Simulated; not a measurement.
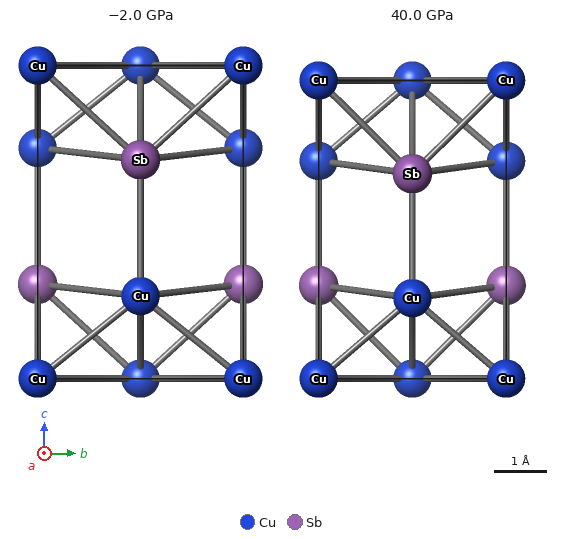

Solid Cu₂Sb (set up in P4/nmm), relaxed (cell and atoms) at several target pressures. The picture shows the first and the last member. A ball-and-stick model of the cell of the calculation, seen along the a axis.

Computed with an electronic-structure code: DFT PBEsol, scalar-relativistic, plane waves, PAW. Settings: plane-wave cutoff 420 eV; k-point mesh 10 × 10 × 6; occupations gaussian; smearing width 0.1 eV; no spin polarisation; cell and atoms relaxed; force threshold 0.008 eV/Å.

```
pressure (GPa)  volume (Å³/atom)  a (Å)  c (Å)
          −2.0            16.083  3.988  6.069
           0.0            15.773  3.958  6.042
           2.0            15.503  3.931  6.019
           5.0            15.128  3.890  5.997
          10.0            14.614  3.837  5.956
          20.0                 ?      ?      ?
          40.0            12.719  3.634  5.778
```

### One row is withheld. What does the calculation give there?

Murnaghan's form V = V₀(1 + B′P/B₀)^(−1/B′), with V₀ = 15.773 Å³ from the row at zero pressure, fits the other rows with B₀ = 109 GPa and B′ = 4.58 (largest miss 0.005 Å³). At 20.0 GPa it gives 15.773 × (1 + 4.58 × 20.0/109)^(−1/4.58) = 13.806 Å³ per atom. The calculation gives 13.819 Å³/atom (a = 3.754 Å, c = 5.884 Å). The estimate is 0.013 Å³/atom too low. From the first member to the last: Cu–Cu 2.820 → 2.570 Å, Cu–Sb 2.829 → 2.582 Å, Cu–Sb 2.643 → 2.412 Å.

The whole series:

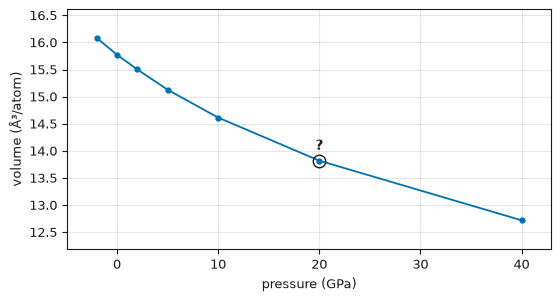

Each member starts from this one structure; whether another phase lies lower wasn't checked.

Timing: 7 of the runs behind this (inputs of 6 atoms) took 63 s to 1.7 min of wall time each (median 69 s), on one thread of Intel Xeon 6975P-C (Granite Rapids). Of these: PBEsol cell relaxation, 1.7 min. Launch command: `dft run input.yaml --threads 1 --pin off --max-ram 2560MiB --backend cpu --events-out ev --progress --plain --runs-dir out`. The hosts were shared, so the times are rough. The program was a development build.
